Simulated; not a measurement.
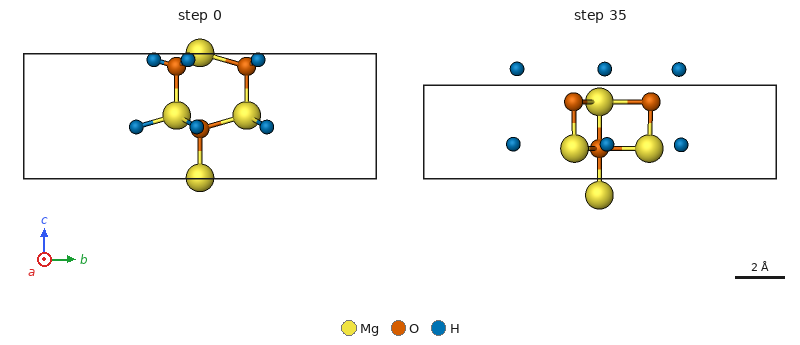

The structure of a wire of composition MgH$_{3}$O before (left) and after (right) a relaxation, at one scale.

The picture is a ball-and-stick view of the cell of the calculation, with the vacuum cut short, seen along the a axis.

Case: wire along [0 0 1], 8 atoms a period, capped with H.

Computed with DFT PBE, scalar-relativistic, plane waves, PAW.

Input file:
```yaml
crystal:
  lattice:
    - [15.2, 0.0, 0.0]
    - [0.0, 14.7, 0.0]
    - [0.0, 0.0, 5.1181270582]
  atoms:
    - { symbol: Mg, position: [0.5, 0.4955574009, 0.0061832458] }
    - { symbol: Mg, position: [0.3909510938, 0.4304565088, 0.5061832458] }
    - { symbol: Mg, position: [0.6090489062, 0.4304565088, 0.5061832458] }
    - { symbol: Mg, position: [0.5, 0.625759185, 0.5061832458] }
    - { symbol: O, position: [0.5, 0.4955574009, 0.3984167542] }
    - { symbol: O, position: [0.3909510938, 0.4304565088, 0.8984167542] }
    - { symbol: O, position: [0.6090489062, 0.4304565088, 0.8984167542] }
    - { symbol: O, position: [0.5, 0.625759185, 0.8984167542] }
    - { symbol: H, position: [0.3909510938, 0.3180251212, 0.4131251033] }
    - { symbol: H, position: [0.2967855651, 0.4866722026, 0.4131251033] }
    - { symbol: H, position: [0.6090489062, 0.3180251212, 0.4131251033] }
    - { symbol: H, position: [0.7032144349, 0.4866722026, 0.4131251033] }
    - { symbol: H, position: [0.4058344713, 0.6819748788, 0.4131251033] }
    - { symbol: H, position: [0.5941655287, 0.6819748788, 0.4131251033] }
    - { symbol: H, position: [0.3909510938, 0.3670504356, 0.9508972183] }
    - { symbol: H, position: [0.3378461154, 0.4621595454, 0.9508972183] }
    - { symbol: H, position: [0.6090489062, 0.3670504356, 0.9508972183] }
    - { symbol: H, position: [0.6621538846, 0.4621595454, 0.9508972183] }
    - { symbol: H, position: [0.4468950216, 0.6574622216, 0.9508972183] }
    - { symbol: H, position: [0.5531049784, 0.6574622216, 0.9508972183] }
basis:
  ecutwfc: 420
kpoints:
  mp_grid: { grid: [1, 1, 7] }
hamiltonian:
  xc: pbe
scf:
  occupations: { method: gaussian, width: 0.05 }
output:
  forces: true
  stress: true
  eigenvalues: true
  populations: true
  write_density: true
  write_potential: true
  elf: true
  volumetric_format: npy
relax:
  adjacent_minimum: "off"
  f_tol: 0.02
  max_steps: 45
  cell: { fix: [a, b, alpha, beta, gamma], stress_tol: 0.03 }
```

Command:
```bash
dft run input.yaml --threads 4 --pin off --max-ram 11264MiB --backend cpu --events-out ev --progress --plain --runs-dir out
```

Q: What changed between the two?

A: Over 32 accepted moves (35 points after the start) the energy falls by 7.951 eV per cell of the calculation. The largest force component goes from 2.2 to 0.014 eV/Å. The line search rejected the trial step at point 7 of the run, counted from 0. At 2 points the geometry stayed and the basis and grid were re-selected for the new cell (energy shift of 31.2 meV per cell of the calculation at most each time). The largest moves relative to the centre of the atoms, 1.77 Å, are those of H15 and H17. Largest moves by element: H 1.77 Å, Mg 0.72 Å, O 0.36 Å. Along the periodic axis the drawn cell goes c 5.118 → 3.826 Å (−25.3 %). Some distances before and after: O6–H15 0.970 → 2.687 Å, H10–H16 2.473 → 0.758 Å, O8–H19 0.970 → 2.668 Å, Mg1–O5 3.111 → 1.913 Å. New near contacts form, among them: H10–H16 (2.47 → 0.76 Å), H11–H17 (2.47 → 0.76 Å), H12–H18 (2.47 → 0.76 Å), H13–H19 (2.47 → 0.76 Å). Near contacts open, among them: Mg2–H10 (1.72 → 2.53 Å), Mg2–H9 (1.72 → 2.52 Å), Mg3–H11 (1.72 → 2.52 Å), Mg3–H12 (1.72 → 2.53 Å). Among the angles between lasting bonds that change: Mg1–O6–Mg2 106.1° → 87.9°, O5–Mg1–O6 106.1° → 90.0°, Mg1–O5–Mg2 106.1° → 90.0°. The run took 4.6 min on 4 threads of Intel(R) Xeon(R) Platinum 8488C (Sapphire Rapids), on a shared host, peak memory 1.7 GiB.
